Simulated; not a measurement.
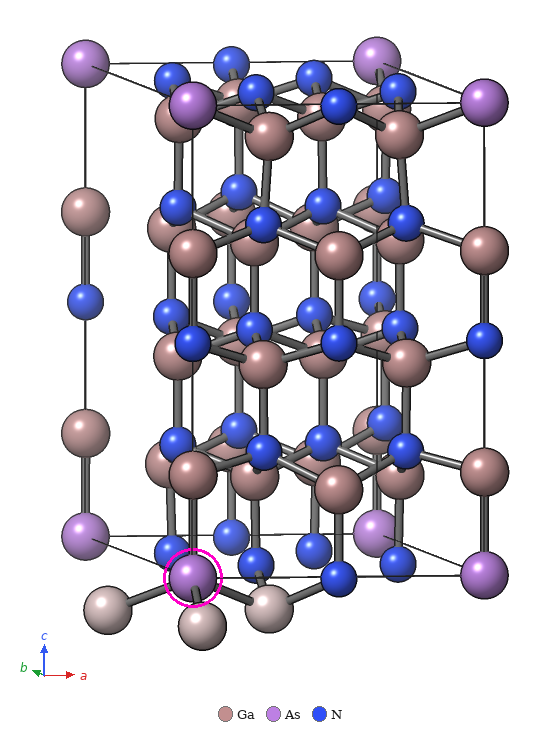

Structure drawing (ball-and-stick), viewed slightly off an axis. The frame is the cell (the run's own, in a reduced setting); atoms at its boundary are shown with their periodic copies. The neighbours of the ringed atom that lie outside the box are added in fainter colours.

Unit-cell dimensions: a = 6.36 Å, b = 8.41 Å, c = 10.33 Å, α = 90.00°, β = 90.00°, γ = 100.89°.

A stick is drawn for As–Ga up to 3.13 Å, Ga–N up to 2.43 Å (cut-off distances).

The composition is Ga$_{24}$AsN$_{23}$.

What is N bonded to?

Four Ga in a distorted tetrahedral arrangement at about 1.9 to 2.0 Å.

Which atom does the ring mark, and what are its neighbours?

It is the only arsenic atom in the cell, bonded to four Ga in a tetrahedral arrangement at about 2.2 Å.

Is the bonded network molecular, chain-like, layered or three-dimensional?

The bonds build a three-dimensional framework.

The starting point was a structure as deposited in the Crystallography Open Database, repeated into a supercell with a point defect put in. The atoms were relaxed in a fixed cell with DFT, PBE, plane-wave PAW, scalar-relativistic, frozen cores.

At this level of theory the cell isn't at rest (compressed, at 14 GPa), so its distances can differ from those at equilibrium, the more so the softer the solid.

Run time: the run behind this (48 atoms in its input) took 4.7 min (wall time) on 4 threads of Intel Xeon 6975P-C (Granite Rapids), with a peak memory of 4.8 GiB. Launch command: `dft run input.yaml --threads 4 --pin off --max-ram 8192MiB --backend cpu --events-out ev --progress --plain --runs-dir out`. The host was shared, and the program was a development build.
